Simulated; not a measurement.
# CoPdO2: a changed input and its effect

System: CoPdO2 (R-3m, 4 atoms in the cell).
Method of run A: DFT, PBEsol, all-electron LAPW, scalar-relativistic, spin-polarised.

The structure derives from a Materials Project entry. Text and figures count atoms from 1; the logs count them from 0 in places.

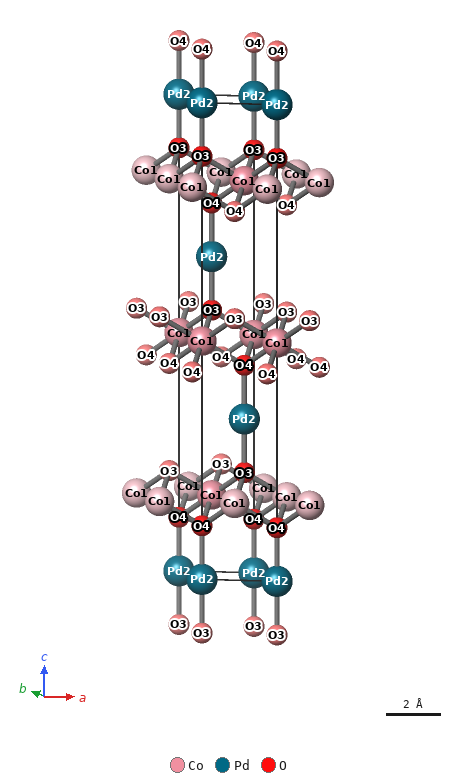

**Figure 1.** The input geometry (ball-and-stick view of the cell 3 times as large as that of the calculation, set on its symmetry axes, seen slightly off an axis; neighbours outside the cell are drawn fainter; atoms are numbered from 1 in the order of the input). An atom can appear more than once, as a periodic image.

## Input file, run A
```yaml
crystal:
  lattice:
    - [1.4316899074, 0.8265865534, 5.9577715763]
    - [-1.4316899074, 0.8265865534, 5.9577715763]
    - [0.0, -1.6531731068, 5.9577715763]
  atoms:
    - { symbol: Co, position: [0.5, 0.5, 0.5], spin: 0.05 }
    - { symbol: Pd, position: [0.0, 0.0, 0.0] }
    - { symbol: O, position: [0.887524, 0.887524, 0.887524] }
    - { symbol: O, position: [0.112476, 0.112476, 0.112476] }
magnetization:
  spin_polarized: true
  initial_magnetization: 0.05
  spin_locking: { lock_magnetization: hard }
kpoints:
  mp_grid: { grid: [12, 12, 12] }
scf:
  occupations: { method: fermi_dirac, width: 0.08 }
  lower_state_search: "off"
hamiltonian:
  xc: pbesol
  pseudopotentials: { kind: all_electron, lapw: { basis_error: 0.001 } }
output:
  forces: true
  stress: true
  eigenvalues: false
```

Launched with:
```bash
dft run input.yaml --threads 2 --pin off --max-ram 6144MiB --backend cpu --events-out ev --progress --plain --runs-dir out
```

Hardware: 2 threads of AMD EPYC (Zen 5), 32 GiB of memory available, shared host.

## Output, shortened to warnings, some set-up lines, iterations and results (run A)
```
Basis set: ecut = 452.02083059539046 eV, 903 PW (Γ), FFT grids on a1−a3, a2−a3, a3, exchange–correlation at level 2
Symmetry: 12 space group operations
k-points: 189 of 1728
Initial density: superposition of atomic densities (chi_scale 0.1, normalization cell, long waves kept (reshape's long-wave potential 0.67 eV rms))
[...]
SCF iter   1: F=—  HF=-179222.239467 eV  |F-HF|=—  |Δ(HF+E_count)|=         —  Δρ=1.83e-1 (↑1.80e-1 ↓1.83e-1)  dr2=2.18e2  dr2_m=1.33e-3  M=0.050 μB ∫|m|=0.051 μB  β_m=0.30  …
SCF iter   2: F=—  HF=-179233.562649 eV  |F-HF|=—  |Δ(HF+E_count)|=    1.13e1  Δρ=1.63e-1 (↑1.63e-1 ↓1.63e-1)  dr2=1.16e2  dr2_m=7.95e-5  M=0.050 μB ∫|m|=0.050 μB  β_m=0.19  …
SCF iter   3: F=—  HF=-179208.823076 eV  |F-HF|=—  |Δ(HF+E_count)|=    2.47e1  Δρ=3.95e-2 (↑3.87e-2 ↓3.95e-2)  dr2=4.42e0  dr2_m=7.83e-5  M=0.050 μB ∫|m|=0.051 μB  β_m=0.25  …
SCF iter   4: F=—  HF=-179207.500303 eV  |F-HF|=—  |Δ(HF+E_count)|=         —  Δρ=2.29e-2 (↑2.23e-2 ↓2.29e-2)  dr2=3.39e0  dr2_m=5.46e-5  M=0.050 μB ∫|m|=0.050 μB  β_m=0.37  …
SCF iter   5: F=—  HF=-179207.191944 eV  |F-HF|=—  |Δ(HF+E_count)|=   3.08e-1  Δρ=1.02e-2 (↑1.02e-2 ↓1.02e-2)  dr2=3.70e-1  dr2_m=5.50e-5  M=0.050 μB ∫|m|=0.053 μB  β_m=0.33  …
[... 8 lines ...]
SCF iter  14: F=—  HF=-179206.988854 eV  |F-HF|=—  |Δ(HF+E_count)|=   4.50e-6  Δρ=2.67e-5 (↑2.67e-5 ↓2.48e-5)  dr2=2.95e-6  dr2_m=1.44e-9  M=0.050 μB ∫|m|=0.051 μB  β_m=0.61  …
SCF iter  15: F=—  HF=-179206.988854 eV  |F-HF|=—  |Δ(HF+E_count)|=   1.55e-7  Δρ=7.78e-6 (↑7.67e-6 ↓7.78e-6)  dr2=1.21e-7  dr2_m=5.42e-10  M=0.050 μB ∫|m|=0.051 μB  β_m=0.66 …
SCF iter  16: F=-179206.988853 eV  HF=-179206.988854 eV  |F-HF|=6.47e-8  |Δ(HF+E_count)|=   2.98e-8  Δρ=4.78e-6 (↑4.11e-6 ↓4.78e-6)  dr2=6.14e-8  dr2_m=9.74e-11  M=0.050 μB …
SCF iter  17: F=-179206.988854 eV  HF=-179206.988854 eV  |F-HF|=4.07e-9  |Δ(HF+E_count)|=  8.15e-10  Δρ=1.10e-6 (↑9.63e-7 ↓1.10e-6)  dr2=3.42e-9  dr2_m=5.61e-12  M=0.050 μB …
SCF 1 converged in 17 iterations: F = -179206.988854 eV  dr2 = 3.42e-9
SCF converged after 17 iterations
Stability checked in part: among states of this total moment the steps that led to this state did not find it unstable. No probe was made; neither looks for a lower state of another moment (fixed_total_moment; see scf.lower_state_search)
Magnetization: 0.0500 μB (34.5250 up, 34.4750 down)
Absolute magnetization: 0.0506 μB (∫|ρ↑−ρ↓|)
Spin contamination: 0.0000 ħ² per cell (⟨S²⟩ above its minimum at these occupations)
Per-site moments (μB) at R_I (Å): [(0.013950043059329786, 1.0533011225206133), (0.029476172749923535, 1.0762327803710745), (0.0015747647324899638, 0.8627111260461656), (0.0015747647324899638, 0.8627111260461656)]
Free energy (F): -179206.988854 eV
Harris-Foulkes:  -179206.988854 eV  (|F-HF|=4.07e-9)
Internal energy: -179206.962762 eV  (E = F + TS)
E sigma→0 (E₀):  -179206.975808 eV
Entropy (-TS):   -0.026091 eV (-6.523 meV/atom)
Fermi energy:    14.862295 (↑ 14.889333, ↓ 14.835257) eV
--- Per-component energies (eV) ---
  E_band       = -9785.992337
  E_kinetic    = 185724.981754
  E_xc         = -5894.555988
  E_electrostatic = -359037.388528  (all electrons and nuclei)
  E_smearing   = -0.026091  (= −TS)
  E_closure    = 0.000000  (closes the sum)
  E_atoms      = -179179.526351  (free atoms, spherical and without spin; not in F)
  Σ components = -179206.988854   (vs F -179206.988854, Δ=0.00e0)
  Basis errors (estimates in eV, not in F): energy 4.6e-4 per atom: plane waves 3.9e-4 (2.3e-4 summed), levels above the bands 5.5e-69, relativity 5.0e-8, radial functions 6.5e-5, core shells 1.6e-7; eigenvalues (radial functions only) 1.1e-5; not estimated: angular momenta, meshes, grids; target …
--- Forces (eV/Å), atoms counted from 1 ---
  atom   1  Co     0.00000000     0.00000000     0.00000000
  atom   2  Pd     0.00000000    -0.00000000     0.00000000
  atom   3  O     -0.00000000     0.00000000    -0.27571046
  atom   4  O      0.00000000     0.00000000     0.27571046
  max |Σ_I F_I| component: 5.55e-17 eV/Å
--- Stress (GPa, compression-positive) ---
       -9.799532       0.000000       0.000000
        0.000000      -9.799532      -0.000000
        0.000000      -0.000000     -11.084279
  P = ⅓ Tr σ = -10.2278 GPa (-102.278 kbar)
settings of this run that can trade accuracy for cost: output.eigenvalues: false. Do not mix this run's numbers with those of runs without the same settings; the input reference describes each key
```

The input of run B differs as follows (lines with − go, lines with + come):
```diff
-  pseudopotentials: { kind: all_electron, lapw: { basis_error: 0.001 } }
+  pseudopotentials: { kind: paw }
-  eigenvalues: false
+  eigenvalues: true
```

Predict how the results change.

The total moment is fixed by the input in run A and run B, so the state need not be the lowest. The total energies belong to different models, so their difference says nothing on which is more stable or more accurate. The SCF takes 14 iterations against 17. The plane waves at Γ go from 903 to 829. On the same kind of shared host run B took about 0.072 times as long.

## Output, shortened to warnings, some set-up lines, iterations and results (run B)
```
Warning: output.stress: scf.convergence.dr2_threshold = 1e-7 eV (the SCF's general default) is looser than the 4e-10 eV advised for a printed stress (1e-10 eV for each atom of the cell: 4). What an SCF threshold leaves in a stress goes as its square root, and in the free energy as the threshold itself, and one threshold admits the most on a small cell: of the crystals measured, under no hybrid …
Basis set: ecut = 420 eV, 829 PW (Γ), FFT grids on a1−a3, a2−a3, a3, exchange–correlation on 40×40×90 points (8 copies of the dense FFT grid, shifted against one another)
Symmetry: 12 space group operations
k-points: 189 of 1728
Initial density: superposition of atomic densities (chi_scale 0.1, normalization cell, long waves kept (reshape's long-wave potential 0.33 eV rms))
[...]
SCF iter   1: F=—  HF=-13128.758892 eV  |F-HF|=—  |Δ(HF+E_count)|=         —  Δρ=2.82e-1 (↑2.77e-1 ↓2.82e-1)  dr2=2.02e2  dr2_m=3.02e-3  M=0.050 μB ∫|m|=0.050 μB  β_m=0.30  …
SCF iter   2: F=—  HF=-13125.326260 eV  |F-HF|=—  |Δ(HF+E_count)|=    3.43e0  Δρ=2.08e-1 (↑2.06e-1 ↓2.08e-1)  dr2=5.46e1  dr2_m=5.00e-4  M=0.050 μB ∫|m|=0.052 μB  β_m=0.24  …
SCF iter   3: F=—  HF=-13120.373292 eV  |F-HF|=—  |Δ(HF+E_count)|=    4.95e0  Δρ=6.15e-2 (↑6.15e-2 ↓6.09e-2)  dr2=2.64e0  dr2_m=2.21e-4  M=0.050 μB ∫|m|=0.050 μB  β_m=0.55  …
SCF iter   4: F=—  HF=-13119.827224 eV  |F-HF|=—  |Δ(HF+E_count)|=   5.46e-1  Δρ=3.44e-2 (↑3.44e-2 ↓3.35e-2)  dr2=7.40e-1  dr2_m=7.77e-4  M=0.050 μB ∫|m|=0.051 μB  β_m=0.56  …
SCF iter   5: F=—  HF=-13119.890169 eV  |F-HF|=—  |Δ(HF+E_count)|=   6.29e-2  Δρ=1.84e-2 (↑1.83e-2 ↓1.84e-2)  dr2=5.43e-1  dr2_m=3.22e-5  M=0.050 μB ∫|m|=0.051 μB  β_m=0.69  …
[... 5 lines ...]
SCF iter  11: F=—  HF=-13119.792369 eV  |F-HF|=—  |Δ(HF+E_count)|=   1.43e-5  Δρ=5.25e-5 (↑5.25e-5 ↓5.25e-5)  dr2=1.38e-5  dr2_m=1.76e-8  M=0.050 μB ∫|m|=0.051 μB  β_m=0.85  …
SCF iter  12: F=—  HF=-13119.792369 eV  |F-HF|=—  |Δ(HF+E_count)|=   3.10e-8  Δρ=9.17e-5 (↑8.83e-5 ↓9.17e-5)  dr2=1.27e-5  dr2_m=3.17e-9  M=0.050 μB ∫|m|=0.051 μB  β_m=0.78  …
SCF iter  13: F=—  HF=-13119.792368 eV  |F-HF|=—  |Δ(HF+E_count)|=   8.26e-7  Δρ=8.49e-6 (↑6.76e-6 ↓8.49e-6)  dr2=1.35e-7  dr2_m=1.02e-9  M=0.050 μB ∫|m|=0.051 μB  β_m=0.89  …
SCF iter  14: F=-13119.792368 eV  HF=-13119.792368 eV  |F-HF|=4.24e-8  |Δ(HF+E_count)|=   1.96e-9  Δρ=6.35e-6 (↑6.35e-6 ↓6.04e-6)  dr2=5.18e-8  dr2_m=2.63e-11  M=0.050 μB …
SCF 1 converged in 14 iterations: F = -13119.792368 eV  dr2 = 5.18e-8
SCF converged after 14 iterations
Stability checked in part: among states of this total moment the steps that led to this state did not find it unstable. No probe was made; neither looks for a lower state of another moment (fixed_total_moment; see scf.lower_state_search)
Magnetization: 0.0500 μB (23.5250 up, 23.4750 down)
Absolute magnetization: 0.0505 μB (∫|ρ↑−ρ↓|, with the PAW one-centre terms)
Spin contamination: 0.0000 ħ² per cell (⟨S²⟩ above its minimum at these occupations)
Per-site moments (μB) at R_I (Å): [(0.013312801964002892, 0.7903550643110046), (0.02603150112709524, 0.8292565658221992), (0.0016032073964427891, 0.7903550643110047), (0.0016032073964428076, 0.7903550643110046)]
Free energy (F): -13119.792368 eV
Harris-Foulkes:  -13119.792368 eV  (|F-HF|=4.24e-8)
Internal energy: -13119.766145 eV  (E = F + TS)
E sigma→0 (E₀):  -13119.779256 eV
Entropy (-TS):   -0.026223 eV (-6.556 meV/atom)
Fermi energy:    14.147821 (↑ 14.174950, ↓ 14.120692) eV
--- Per-component energies (eV) ---
  E_band       = -519.233105
  E_kinetic    = 1308.885319
  E_local      = -6090.278161  (includes V_loc(G=0)·N_el)
  E_nonlocal   = 772.546605
  E_hartree    = 2484.454328
  E_xc         = -467.848685
  E_vxc        = -598.426074  (∫ρ·V_xc dr)
  E_paw        = -5468.461053  (= ΣΔE_a)
  E_vpaw       = -880.883002  (= ΣTr[D̂ρ^β])
  E_aug_tail   = 0.004937  (compensation charges beyond the density's cutoff)
  E_ewald      = -5659.630956
  E_core_change = 0.561519  (= ΣΔE_core)
  E_smearing   = -0.026223  (= −TS)
  E_closure    = 0.000000  (closes the sum)
  Σ components = -13119.792368   (vs F -13119.792368, Δ=0.00e0)
--- Forces (eV/Å), atoms counted from 1 ---
  atom   1  Co     0.00000000     0.00000000     0.00000000
  atom   2  Pd     0.00000000     0.00000000     0.00000000
  atom   3  O      0.00000000    -0.00000000    -0.27075008
  atom   4  O      0.00000000     0.00000000     0.27075008
  max |Σ_I F_I| component: 5.55e-17 eV/Å
--- Stress (GPa, compression-positive) ---
       -9.679368       0.000000       0.000000
        0.000000      -9.679368      -0.000000
        0.000000      -0.000000     -10.952286
  P = ⅓ Tr σ = -10.1037 GPa (-101.037 kbar)
```

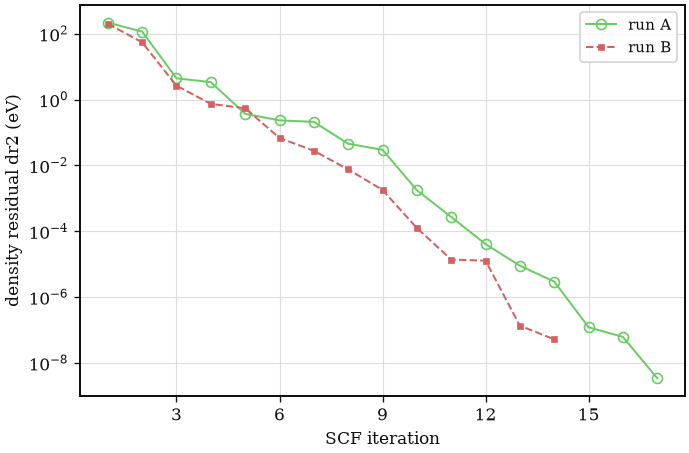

**Figure 2.** Convergence of the two runs: density residual dr2 against the SCF iteration. Run A takes 17 iterations in all, and run B takes 14.

## The two runs side by side

| quantity | run A | run B |
| --- | --- | --- |
| outcome | converged | converged |
| free energy per atom (eV) | −44801.7472 | −3279.9481 |
| energy per atom, smearing taken to zero (eV) | −44801.7440 | −3279.9448 |
| net moment of the cell (μB) | 0.05 | 0.05 |
| absolute moment of the cell (μB) | 0.05 | 0.05 |
| pressure (GPa) | −10.23 | −10.10 |
| largest force (eV/Å) | 0.276 | 0.271 |
| SCF iterations | 17 | 14 |
| irreducible k-points | 189 | 189 |
| plane waves at Γ | 903 | 829 |
| wall time (shared host) | 63 s | 4.5 s |

For run A: The cell is under a tension of 10.2 GPa at this level, so it is not at its volume of zero pressure. For run B: Warnings: the SCF threshold is looser than advised for the printed stress. The cell is under a tension of 10.1 GPa at this level, so it is not at its volume of zero pressure.
